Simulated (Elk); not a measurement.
Read the following structure.

```yaml
crystal:
  lattice:
    - [3.00092, 3.00092, -0.03016]
    - [-3.03108, 3.03108, 0.00000]
    - [-0.02107, -0.02107, 4.21450]
  atoms:
    - { symbol: O, position: [0.00000, 0.50000, 0.00000] }
    - { symbol: Co, position: [0.00000, 0.00000, 0.00000] }
    - { symbol: O, position: [0.00000, 0.00000, 0.50000] }
    - { symbol: O, position: [0.50000, 0.00000, 0.00000] }
    - { symbol: Co, position: [0.00000, 0.50000, 0.50000] }
    - { symbol: Co, position: [0.50000, 0.50000, 0.00000] }
    - { symbol: O, position: [0.50000, 0.50000, 0.50000] }
    - { symbol: Co, position: [0.50000, 0.00000, 0.50000] }
```

Give a crystallographic description of this input.

Answer. The compound is CoO. Strictly the space group is C2/m (No. 12, within 0.01 Å). It is a distorted form of a face-centred cubic structure, space group Fm-3m (No. 225) within 0.25 Å: rock salt (NaCl type). One cell contains 4 Co, 4 O, 8 atoms in all. The polyhedra are CoO6 octahedra; they share corners and edges. About every O there are six Co in an octahedral arrangement at 2.11 to 2.14 Å. The Co atoms are each bonded to six O in an octahedral arrangement at 2.11 to 2.14 Å. The bonds build a three-dimensional framework.

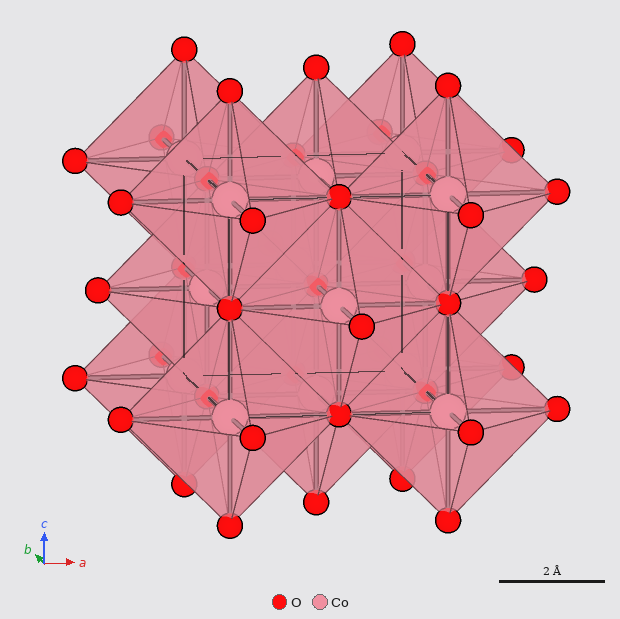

We look at a polyhedral model of the crystal slightly off an axis. Thin lines show the drawn cell (a repeat of the simulation cell), with boundary atoms drawn in all their periodic places. A few atoms beyond the faces are included.

The initial geometry was a structure as deposited in the Crystallography Open Database. The cell was then strained or its atoms displaced on purpose. It went into a calculation with Elk.

The Elk run behind this (2 atoms in its input) needed 26 min of wall time on one thread of Arm Neoverse N1. Command: `OMP_NUM_THREADS=1 elk`. The host was shared with other jobs, which can slow a run.
